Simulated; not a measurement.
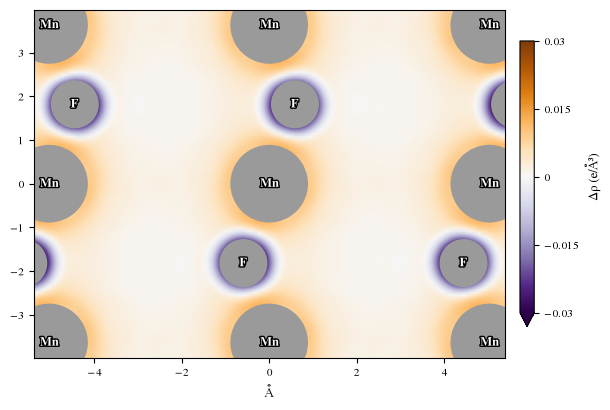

MnF3: difference of two self-consistent densities at the same geometry, ρ(LDA+U) − ρ(PBE+U), on the (101̄) plane of the conventional cell. Grey discs cover the cores, where the PAW densities can't be compared. Cores are masked to 0.9 Å (Mn) and 0.6 Å (F).

Space group C2/c; not relaxed (largest force 0.8 eV/Å); spin-polarised. Effective Hubbard U: 3.9 eV on Mn d.

Both runs: unnamed code, scalar-relativistic, plane waves and PAW, same cutoff, k-points and PAW files (made with PBE).

What differs between the two levels of theory?

Against PBE+U, and outside the masked cores, the largest gain lies at the edge of the masked core of Mn, and the largest loss lies at the edge of the masked core of F.
- Bader charges are Mn +2.04 and F −0.68 e with PBE+U and Mn +1.99 and F −0.66 e with LDA+U.
- At this volume the pressure is 9 GPa with PBE+U and −2 GPa with LDA+U.
- The gap on the mesh is 1.08 eV with PBE+U and 0.90 eV with LDA+U.
- The integrated |spin density| goes from 8.2 to 8.2 μB in the cell of the calculation.

Two timed runs behind this (inputs of 8 atoms) needed 1.9 min of wall time each, on 2 threads of Arm Neoverse N1. Launch command: `dft run input.yaml --threads 2 --pin off --max-ram 4096MiB --backend cpu --events-out ev --progress --plain --runs-dir out`. The hosts were shared with other jobs. The program was a development build.
